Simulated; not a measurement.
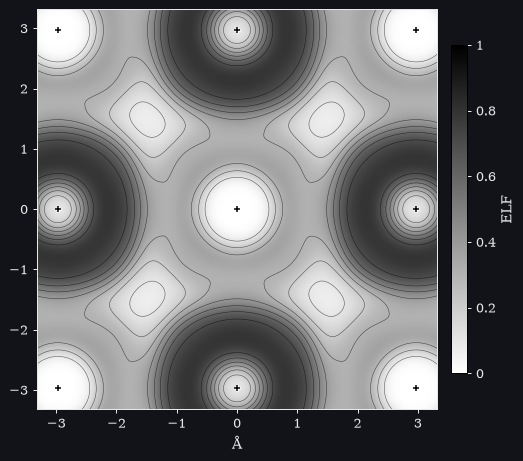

The ELF on a plane through atoms (crosses mark nuclei in the plane).

Computed with DFT PBEsol, scalar-relativistic, plane waves, PAW.

Candidates:
A. GaAs, a = 5.66 Å, b = 5.66 Å, c = 5.66 Å, α = 90.00°, β = 90.00°, γ = 90.00°. Space group F-43m.
B. Te2Mo, a = 3.49 Å, b = 14.01 Å, c = 3.49 Å, α = 90.00°, β = 120.00°, γ = 90.00°. Space group P2₁/m; computed without spin polarisation.
C. SnSe, a = 5.95 Å, b = 5.95 Å, c = 5.95 Å, α = 90.00°, β = 90.00°, γ = 90.00°. Space group Fm-3m.

Question: Which system is this?

Answer: Candidate C: SnSe on the (001) plane of the conventional cell, which holds Sn and Se. Sn–Se (2.97 Å): the ELF is about 0.40 at the midpoint.

Timing: 3 timed runs behind this (inputs of 2 to 6 atoms) took 1.8 to 83 s of wall time each, on 1 to 4 threads of AMD EPYC 9R45 (Zen 5) or Intel Xeon at 2.5 GHz (Skylake/Cascade Lake). The hosts were shared, and the program was a development build.
